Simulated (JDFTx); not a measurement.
**A series of single points on ZrO$_{2}$**

System: ZrO$_{2}$ (3 atoms in the cell).
Method: Kohn-Sham DFT of a periodic cell, PBEsol, PseudoDojo-SR-PBEsol-0.4.1-standard, no spin polarisation (JDFTx 1.7.0 (patched build)).

The 7 runs differ only in the geometry, by an even scaling of the cell at fixed fractional positions. The structure derives from a Materials Project entry.

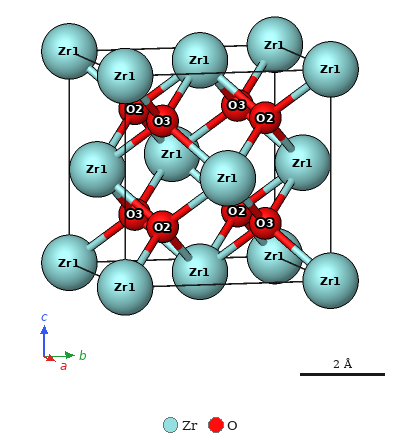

Figure 1. The structure of run 4 (ball-and-stick view of the cell 4 times as large as that of the calculation, set on its symmetry axes, seen slightly off an axis; atoms are numbered from 1 in the order of the input). An atom can appear more than once, as a periodic image.

**Input of run 4**
```
lattice \
    0.0000000000     4.8094903812     4.8094903812 \
    4.8094903812     0.0000000000     4.8094903812 \
    4.8094903812     4.8094903812     0.0000000000
coords-type Lattice
ion Zr     0.0000000000     0.0000000000     0.0000000000 1
ion O      0.7500000000     0.7500000000     0.7500000000 1
ion O      0.2500000000     0.2500000000     0.2500000000 1

ion-species pseudo/Zr.upf
ion-species pseudo/O.upf
elec-cutoff 42 336
elec-ex-corr gga-PBEsol
kpoint-folding 9 9 9
elec-smearing Fermi 0.0018374661
elec-n-bands 18
electronic-SCF nIterations 100 energyDiffThreshold 1e-09
electronic-minimize nIterations 30 energyDiffThreshold 1e-7
forces-output-coords Cartesian

dump-name run.$VAR
dump End Ecomponents EigStats BandEigs Kpoints Forces Stress
```

Command:
```bash
jdftx -c 1 -i ZrO2.in -o ZrO2.out
```

Run 6 differs from it as follows:
```diff
-    0.0000000000     4.8094903812     4.8094903812 \
-    4.8094903812     0.0000000000     4.8094903812 \
-    4.8094903812     4.8094903812     0.0000000000
+    0.0000000000     4.8727804073     4.8727804073 \
+    4.8727804073     0.0000000000     4.8727804073 \
+    4.8727804073     4.8727804073     0.0000000000
```

**Results, with one run withheld**

| run | volume per atom (Å³) | free energy per atom, from the lowest run given (meV) | pressure (GPa) | gap on the mesh (eV) |
| --- | --- | --- | --- | --- |
| 1 | 10.331 | 18.06 | 12.63 | 3.51 |
| 2 | 10.551 | 5.00 | 6.43 | 3.45 |
| 3 | 10.770 | 0.00 | 0.86 | 3.40 |
| 4 | 10.990 | 2.25 | −4.14 | 3.34 |
| 5 | 11.210 | 11.01 | −8.65 | 3.29 |
| 6 | 11.430 | ? | ? | ? |
| 7 | 11.650 | 45.52 | −16.33 | 3.18 |

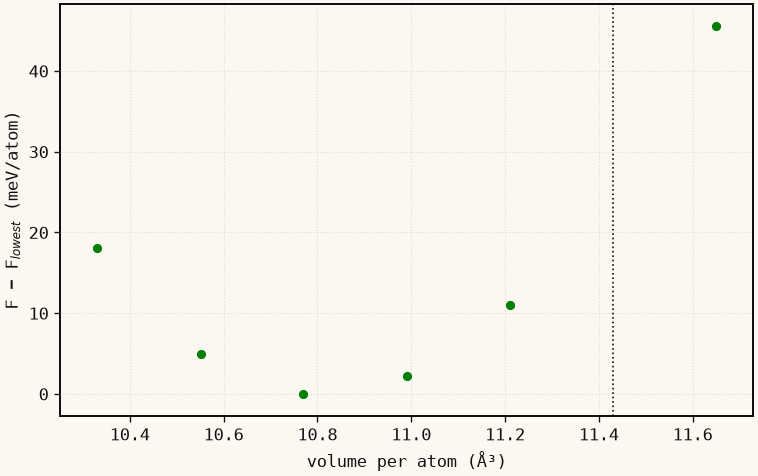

Figure 2. Free energy per atom of the runs given; the dotted line marks run 6.

Estimate the energy of run 6 from the others.

A cubic polynomial in V^(−2/3) (the Birch–Murnaghan form), fitted to the 6 runs given, misses them by at most 0.01 meV per atom. With x = V^(−2/3) − 0.20338 Å⁻², it reads F = 0.54074 − 1088.2 x + 4.6084e+05 x² + 3.0903e+05 x³ (meV per atom). At run 6 it gives 25.63 meV per atom, and the run itself gives 25.63. The slope of the fit gives a pressure −dF/dV of −12.64 GPa there, and the run prints −12.69 GPa. The two needn't agree exactly: the fit is approximate, and the printed stress carries an error of its own. The fit has its minimum at 10.809 Å³ per atom, where V d²F/dV² gives 255 GPa: the bulk modulus at this level, since symmetry fixes the shape and the positions. The gap on the mesh goes, without turning, from 3.51 eV in run 1 to 3.18 eV in run 7; run 6 has 3.24 eV. These are gaps of this functional on this mesh, which can miss the band edges; they aren't the measured gap.

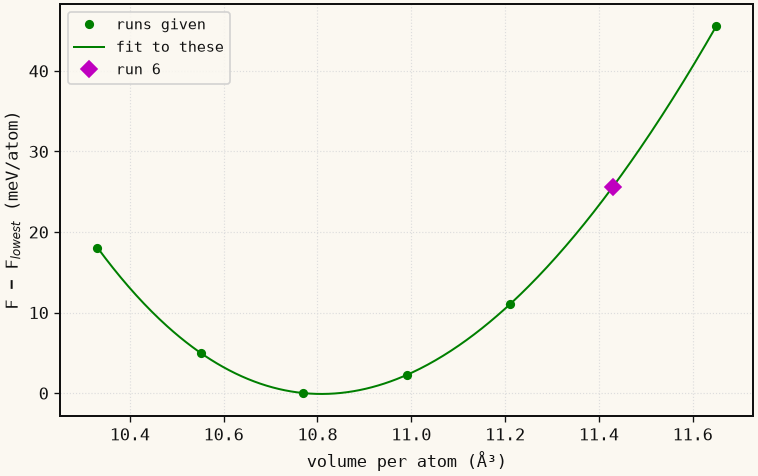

Figure 3. The fit and the withheld run.

**Some lines of the output (run 6)**
```
[...]
unit cell volume = 231.398
     Etot =      -79.5826443449668659
        F =      -79.5826443449668659
	HOMO-LUMO gap: +0.118932
	Optical gap  : +0.136485 at state 0 ( [ +0.000000 +0.000000 +0.000000 ] spin 0 )
```

Cost: 7 timed runs behind this (PBEsol equation of state; inputs of 3 atoms) took 53 to 85 s of wall time each (median 54 s), on one thread of Intel Xeon Platinum 8488C (Sapphire Rapids). The hosts were shared with other jobs, which can slow a run.
